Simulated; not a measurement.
# Geometry relaxation, with input and output: B16P17 (charge +2) (part 3 of 3)

B16P17 (defect cell, 33 atoms in the cell, total charge +2); DFT PBE, scalar-relativistic, plane waves, PAW, spin-polarised; cutoff 420 eV, 2×2×2 k-mesh, Gaussian smearing of 0.01 eV, collinear spins. The structure derives from a Materials Project entry. It belongs to a series of runs on one base structure; here: P interstitial, charge +2, atoms relaxed at the host's cell.

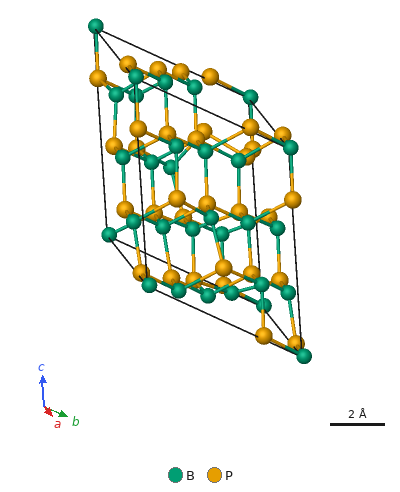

Figure 1. The geometry at step 3 of the log (ball-and-stick view of the cell of the calculation, seen slightly off an axis).

File populations.tsv, continued:
```
22	P	0_3S	-	0.558198	0.558199
22	P	1_3P	-	1.528425	1.528425
23	P	0_3S	-	0.555075	0.555075
23	P	1_3P	-	1.551300	1.551300
24	P	0_3S	-	0.558251	0.558251
24	P	1_3P	-	1.528381	1.528381
25	P	0_3S	-	0.558260	0.558260
25	P	1_3P	-	1.528367	1.528366
26	P	0_3S	-	0.603007	0.603008
26	P	1_3P	-	1.536748	1.536759
27	P	0_3S	-	0.558316	0.558316
27	P	1_3P	-	1.528415	1.528415
28	P	0_3S	-	0.559737	0.559737
28	P	1_3P	-	1.545279	1.545279
29	P	0_3S	-	0.558142	0.558142
29	P	1_3P	-	1.528417	1.528417
30	P	0_3S	-	0.558269	0.558269
30	P	1_3P	-	1.528420	1.528420
31	P	0_3S	-	0.539481	0.539481
31	P	1_3P	-	1.539518	1.539518
32	P	0_3S	-	0.603338	0.603337
32	P	1_3P	-	1.536943	1.536932
```

Trajectory as extended XYZ (Å, eV, eV/Å), 5 frames, from step=1 to step=5:
```
33
Lattice="-4.5482 -4.5482 -4.5482 -4.5482 4.5482 4.5482 4.5482 4.5482 -4.5482" Properties=species:S:1:pos:R:3:forces:R:3 step=1 energy=-15366.93651
B    -2.2618    0.0107   -2.2277   -0.4045  -0.2309  -0.2221
B    -0.0720    2.3261   -2.2494   -0.0051   0.1325  -0.0365
B     2.2799    4.5567   -2.3294   -0.0104   0.0286  -0.0136
B    -2.6111    4.3915   -2.4229    0.9507   0.7077  -0.6272
B    -4.6367    0.1076   -0.0045   -0.0949   0.0852   0.1441
B    -2.2824    2.3263   -0.0958    0.0231   0.1498   0.0181
B     0.2192    4.4293    0.0986   -0.3127   0.3213  -0.2032
B    -2.2697    2.3190   -4.5687   -0.0480  -0.0515  -0.0243
B    -0.1017    2.3243   -6.8531    0.2626  -0.1280  -0.5472
B    -0.0869    0.0085   -4.5630   -0.1180  -0.0734   0.1161
B     1.9523    2.4190   -4.4308    0.0765   0.3875  -0.9647
B    -4.2890    2.4443    2.0871   -0.3895   0.1431   0.2597
B    -6.8154    0.1069   -2.3392    0.0208   0.0561  -0.0682
B    -4.6124    2.2461   -2.3316   -0.0102  -0.0379  -0.0514
B    -0.0823   -0.0003   -0.1108    0.0493  -0.0987  -0.0006
B    -2.2907   -2.2938   -4.5571    0.0315  -0.1773  -0.0909
P    -1.2024   -1.1669   -3.3883    0.4299   0.4583  -0.2995
P     0.9899    1.1648   -3.3754   -0.0517  -0.3744   0.0539
P     3.3719    3.3927   -3.4930    0.1423   0.1386   0.1833
P    -1.1751    3.4747   -3.4107   -0.1007  -0.0939   0.0318
P    -3.5935   -0.9997   -1.1843    0.4804  -0.2310   0.5920
P    -1.1776    1.1696   -1.1729    0.1216   0.1078   0.1193
P     1.1944    3.3714   -1.1734    0.0537   0.0630  -0.2758
P    -1.1778    1.1613   -5.7201   -0.0760  -0.1137   0.1040
P    -3.5493   -3.3947   -3.5532   -0.4232   0.1070   0.5221
P    -3.5495    3.3720   -1.1706   -0.5403  -0.4411   0.6410
P    -0.2003    5.8882   -1.0230    0.0339  -0.8690   0.0521
P    -3.3439    1.1652    1.0302    0.0228  -0.3131  -0.0281
P    -1.1805    3.4741    1.0671   -0.1610  -0.0426   0.0615
P    -3.3415    1.1493   -3.3585    0.1196   0.2314   0.0742
P    -3.3332    3.5309    3.3594    0.2039   0.2970   0.0677
P    -5.7257    1.1822   -1.1724   -0.0360   0.0992  -0.0024
P    -2.1493   -3.2420   -1.3531   -0.2405  -0.2377   0.4147
33
Lattice="-4.5482 -4.5482 -4.5482 -4.5482 4.5482 4.5482 4.5482 4.5482 -4.5482" Properties=species:S:1:pos:R:3:forces:R:3 step=2 energy=-15367.07476
B    -2.2756    0.0094   -2.2371   -0.1586  -0.1143  -0.0915
B    -0.0689    2.3213   -2.2558   -0.0199   0.0994  -0.0280
B     2.2790    4.5634   -2.3292   -0.0010  -0.0139  -0.0114
B    -2.5855    4.3926   -2.4280    0.4508   0.4092  -0.3859
B    -4.6435    0.1089    0.0020   -0.0091   0.0094   0.0533
B    -2.2898    2.3235   -0.0908    0.0067   0.1007   0.0195
B     0.2123    4.4152    0.0991   -0.1983   0.2378  -0.1202
B    -2.2772    2.3161   -4.5792    0.0050   0.0045   0.0138
B    -0.0893    2.3337   -6.8584    0.1033  -0.1705  -0.2558
B    -0.0823    0.0209   -4.5719   -0.0849  -0.1102   0.0958
B     1.9720    2.4301   -4.4411    0.0149   0.3040  -0.5966
B    -4.3123    2.4466    2.1022   -0.2303   0.1778   0.1953
B    -6.8131    0.1140   -2.3404   -0.0316  -0.0401  -0.0591
B    -4.6140    2.2450   -2.3317   -0.0143   0.0273  -0.0389
B    -0.0771    0.0084   -0.1064    0.0143  -0.0808   0.0148
B    -2.2942   -2.2947   -4.5524    0.0704  -0.0685  -0.0921
P    -1.1932   -1.1423   -3.4069    0.1578   0.1521  -0.0703
P     1.0008    1.1665   -3.3854   -0.0634  -0.2115   0.1154
P     3.3824    3.4060   -3.4844    0.0399   0.0246   0.0503
P    -1.1743    3.4590   -3.4196   -0.0681   0.0383   0.0521
P    -3.5804   -1.0019   -1.1632    0.2586  -0.0982   0.2117
P    -1.1813    1.1696   -1.1743    0.0917   0.0848   0.0819
P     1.1968    3.3689   -1.1826    0.0461  -0.0318  -0.0948
P    -1.1751    1.1681   -5.7272   -0.0863  -0.0609   0.0950
P    -3.5535   -3.3916   -3.5311   -0.1688   0.1303   0.1822
P    -3.5552    3.3678   -1.1664   -0.2580  -0.2612   0.3327
P    -0.2026    5.8415   -1.0380    0.1280  -0.4523  -0.0582
P    -3.3568    1.1657    1.0396    0.0650  -0.1970  -0.0716
P    -1.1908    3.4698    1.0717    0.0160  -0.0098   0.0273
P    -3.3485    1.1530   -3.3664    0.0703   0.1446   0.0931
P    -3.3335    3.5414    3.3587    0.0920   0.1092   0.0837
P    -5.7278    1.1873   -1.1689   -0.0246  -0.0054   0.0033
P    -2.1519   -3.2680   -1.3268   -0.2136  -0.1276   0.2531
33
Lattice="-4.5482 -4.5482 -4.5482 -4.5482 4.5482 4.5482 4.5482 4.5482 -4.5482" Properties=species:S:1:pos:R:3:forces:R:3 step=3 energy=-15367.19566
B    -2.2856    0.0140   -2.2486    0.0074   0.0211   0.0235
B    -0.0706    2.3360   -2.2474   -0.0194  -0.0253   0.0112
B     2.2806    4.5688   -2.3266   -0.0136  -0.0129   0.0059
B    -2.5802    4.4366   -2.4442    0.0200   0.0709  -0.0489
B    -4.6308    0.1075   -0.0023   -0.0079  -0.0298  -0.0026
B    -2.2860    2.3385   -0.0982    0.0338  -0.0380  -0.0039
B     0.2213    4.4302    0.0979   -0.0293   0.1168   0.0800
B    -2.2699    2.3299   -4.5672   -0.0140   0.0030  -0.0066
B    -0.0844    2.3272   -6.8706   -0.0083   0.0208  -0.0129
B    -0.0907    0.0195   -4.5613    0.0291  -0.0099  -0.0408
B     1.9698    2.4656   -4.4507    0.0302  -0.1117   0.0861
B    -4.3284    2.4590    2.1116   -0.0170  -0.1185  -0.0698
B    -6.8232    0.1041   -2.3411   -0.0009  -0.0310  -0.0096
B    -4.6259    2.2458   -2.3373   -0.0096   0.0205  -0.0295
B    -0.0760    0.0100   -0.0992    0.0001   0.0440  -0.0289
B    -2.2781   -2.3057   -4.5539    0.0115   0.0368  -0.0170
P    -1.1923   -1.1355   -3.4079    0.0046   0.0558  -0.0194
P     0.9937    1.1725   -3.3710   -0.0647   0.0132  -0.0173
P     3.3818    3.4151   -3.4811    0.0036   0.0600   0.0146
P    -1.1688    3.4799   -3.4088    0.0293  -0.0302  -0.0478
P    -3.5686   -1.0045   -1.1708   -0.0105  -0.0568  -0.0599
P    -1.1798    1.1748   -1.1730    0.0026   0.0061  -0.0077
P     1.2135    3.3595   -1.1765   -0.0293   0.0275  -0.0148
P    -1.1782    1.1734   -5.7186    0.0009   0.0152   0.0114
P    -3.5587   -3.3741   -3.5277   -0.0779  -0.0286   0.0032
P    -3.5693    3.3661   -1.1681    0.0394   0.0053   0.0497
P    -0.1992    5.7096   -1.1749   -0.0142   0.0469  -0.0002
P    -3.3492    1.1734    1.0269    0.0661   0.0475  -0.0258
P    -1.1862    3.4765    1.0672   -0.0495  -0.0252   0.0355
P    -3.3498    1.1767   -3.3707    0.0611  -0.0180  -0.0198
P    -3.3377    3.5363    3.3761   -0.0058  -0.0223   0.0653
P    -5.7264    1.1751   -1.1738   -0.0050  -0.0052   0.0365
P    -2.1713   -3.3466   -1.1985    0.0368  -0.0482   0.0602
33
Lattice="-4.5482 -4.5482 -4.5482 -4.5482 4.5482 4.5482 4.5482 4.5482 -4.5482" Properties=species:S:1:pos:R:3:forces:R:3 step=4 energy=-15367.20391
B    -2.2816    0.0114   -2.2465   -0.0003  -0.0026   0.0036
B    -0.0760    2.3385   -2.2455   -0.0058  -0.0034  -0.0042
B     2.2770    4.5705   -2.3260   -0.0010  -0.0025  -0.0005
B    -2.5756    4.4439   -2.4523    0.0006  -0.0024   0.0047
B    -4.6253    0.1009   -0.0099    0.0009  -0.0009   0.0063
B    -2.2814    2.3384   -0.1001   -0.0034  -0.0034   0.0040
B     0.2168    4.4445    0.1060    0.0021  -0.0015  -0.0032
B    -2.2707    2.3278   -4.5672   -0.0049  -0.0003  -0.0028
B    -0.0878    2.3279   -6.8746    0.0092  -0.0063   0.0042
B    -0.0866    0.0220   -4.5674   -0.0024  -0.0032  -0.0022
B     1.9729    2.4545   -4.4414   -0.0057  -0.0043  -0.0060
B    -4.3304    2.4537    2.0968   -0.0021   0.0025  -0.0043
B    -6.8291    0.1014   -2.3358   -0.0007  -0.0022  -0.0038
B    -4.6252    2.2481   -2.3363   -0.0006   0.0031   0.0003
B    -0.0770    0.0115   -0.0996    0.0057  -0.0031   0.0015
B    -2.2810   -2.2997   -4.5573   -0.0003   0.0022   0.0027
P    -1.1908   -1.1297   -3.4156    0.0028  -0.0061  -0.0025
P     0.9866    1.1725   -3.3646   -0.0063   0.0043  -0.0024
P     3.3811    3.4188   -3.4774    0.0021  -0.0044  -0.0019
P    -1.1667    3.4791   -3.4157    0.0010   0.0104  -0.0013
P    -3.5627   -1.0183   -1.1758    0.0043   0.0095   0.0065
P    -1.1791    1.1747   -1.1732   -0.0003   0.0040   0.0024
P     1.2046    3.3678   -1.1749   -0.0029  -0.0003   0.0023
P    -1.1791    1.1748   -5.7205   -0.0002   0.0022  -0.0051
P    -3.5623   -3.3710   -3.5287   -0.0054   0.0034  -0.0038
P    -3.5626    3.3673   -1.1706    0.0017   0.0006  -0.0014
P    -0.1950    5.7230   -1.1733   -0.0010  -0.0034   0.0020
P    -3.3446    1.1723    1.0186    0.0101   0.0030   0.0134
P    -1.1914    3.4794    1.0703    0.0021   0.0081  -0.0016
P    -3.3444    1.1772   -3.3654    0.0016   0.0008   0.0010
P    -3.3434    3.5306    3.3783   -0.0057  -0.0029  -0.0024
P    -5.7272    1.1750   -1.1724   -0.0005  -0.0023  -0.0054
P    -2.1662   -3.3735   -1.1724    0.0053   0.0012  -0.0001
33
Lattice="-4.5482 -4.5482 -4.5482 -4.5482 4.5482 4.5482 4.5482 4.5482 -4.5482" Properties=species:S:1:pos:R:3:forces:R:3 step=5 energy=-15367.20391
B    -2.2816    0.0114   -2.2465   -0.0002  -0.0026   0.0036
B    -0.0760    2.3385   -2.2455   -0.0058  -0.0034  -0.0042
B     2.2770    4.5705   -2.3260   -0.0010  -0.0025  -0.0005
B    -2.5756    4.4439   -2.4523    0.0006  -0.0024   0.0047
B    -4.6253    0.1009   -0.0099    0.0009  -0.0009   0.0063
B    -2.2814    2.3384   -0.1001   -0.0034  -0.0034   0.0040
B     0.2168    4.4445    0.1060    0.0021  -0.0014  -0.0032
B    -2.2707    2.3278   -4.5672   -0.0049  -0.0003  -0.0028
B    -0.0878    2.3279   -6.8746    0.0092  -0.0063   0.0042
B    -0.0866    0.0220   -4.5674   -0.0024  -0.0032  -0.0022
B     1.9729    2.4545   -4.4414   -0.0057  -0.0043  -0.0060
B    -4.3304    2.4537    2.0968   -0.0021   0.0025  -0.0042
B    -6.8291    0.1014   -2.3358   -0.0007  -0.0022  -0.0038
B    -4.6252    2.2481   -2.3363   -0.0006   0.0031   0.0003
B    -0.0770    0.0115   -0.0996    0.0057  -0.0032   0.0015
B    -2.2810   -2.2997   -4.5573   -0.0003   0.0022   0.0027
P    -1.1908   -1.1297   -3.4156    0.0028  -0.0061  -0.0025
P     0.9866    1.1725   -3.3646   -0.0063   0.0043  -0.0024
P     3.3811    3.4188   -3.4774    0.0021  -0.0044  -0.0019
P    -1.1667    3.4791   -3.4157    0.0010   0.0104  -0.0013
P    -3.5627   -1.0183   -1.1758    0.0043   0.0095   0.0065
P    -1.1791    1.1747   -1.1732   -0.0003   0.0039   0.0024
P     1.2046    3.3678   -1.1749   -0.0029  -0.0003   0.0023
P    -1.1791    1.1748   -5.7205   -0.0002   0.0022  -0.0051
P    -3.5623   -3.3710   -3.5287   -0.0054   0.0034  -0.0038
P    -3.5626    3.3673   -1.1706    0.0017   0.0006  -0.0014
P    -0.1950    5.7230   -1.1733   -0.0011  -0.0034   0.0020
P    -3.3446    1.1723    1.0186    0.0101   0.0030   0.0134
P    -1.1914    3.4794    1.0703    0.0021   0.0081  -0.0016
P    -3.3444    1.1772   -3.3654    0.0016   0.0008   0.0010
P    -3.3434    3.5306    3.3783   -0.0057  -0.0029  -0.0024
P    -5.7272    1.1750   -1.1724   -0.0005  -0.0023  -0.0054
P    -2.1662   -3.3735   -1.1724    0.0053   0.0012  -0.0001
```

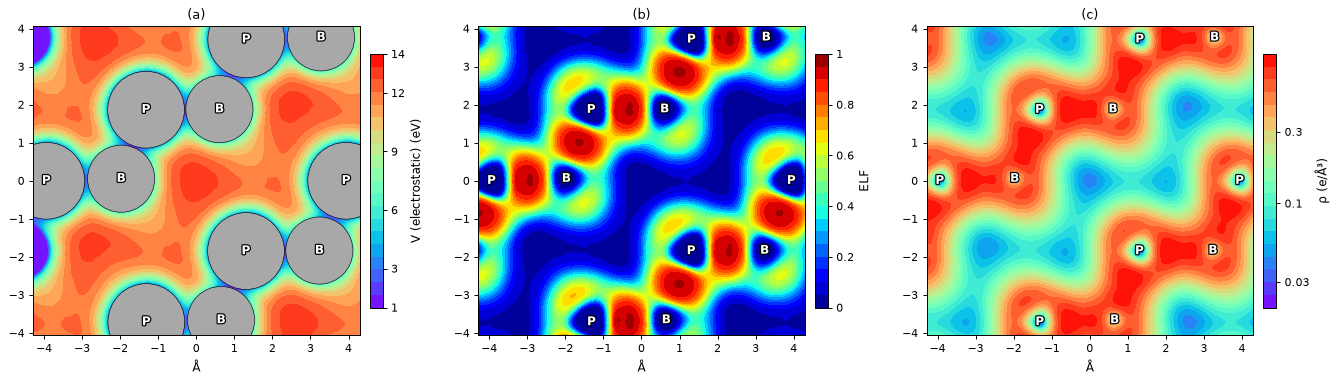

Figure 2. (a) electrostatic potential (local pseudopotential plus Hartree) felt by an electron; (b) electron localisation function; (c) valence pseudo-density on the (11̄0) plane of the calculation cell. Grey discs, where drawn, cover atomic cores. Atoms in the plane: B and P. B–P (1.93 Å): ρ is about 0.93 e/Å³ halfway; the ELF peaks at about 0.95 between the atoms (a covalent bond). B–P (1.96 Å): the density is about 0.89 e/Å³ at the midpoint; the ELF peaks at about 0.95 between the atoms, which marks localised, shared-pair bonding. Away from the nuclei the density in this plane falls to 0.04 e/Å³ at its lowest. Outside the cores the potential energy rises away from the atoms and is highest about 1.9 Å from the nearest atoms; outside the discs it spans about 12 eV, and its zero is arbitrary. In a PAW calculation such maps are meaningful between the atoms, not at the nuclei.

Summary:

- outcome: converged
- electrons treated: 131
- free energy: −15367.2039 eV
- Fermi energy: 9.539 eV
- gap on the k-point mesh: 0.28 eV
- net moment of the cell: 0.00 μB
- integrated absolute moment: 0.00 μB
- final volume: 376.34 Å³
- largest force (length of the vector) at the end: 0.017 eV/Å
- hardware: 4 threads of Intel Xeon (Granite Rapids), 32 GiB of memory available, shared host
- wall time: 49 s (CPU time 3.1 min)
- peak memory: 1.2 GiB

Remarks:

The program warns: starting moments were lost or changed. The cell is charged and computed with a neutralising background, so its energy and pressure depend on the cell and aren't those of a real crystal. The mesh needn't hold the band edges, so the true gap of this method can differ. The k-point mesh may be coarse for a cell of this size, so the results may not be converged.
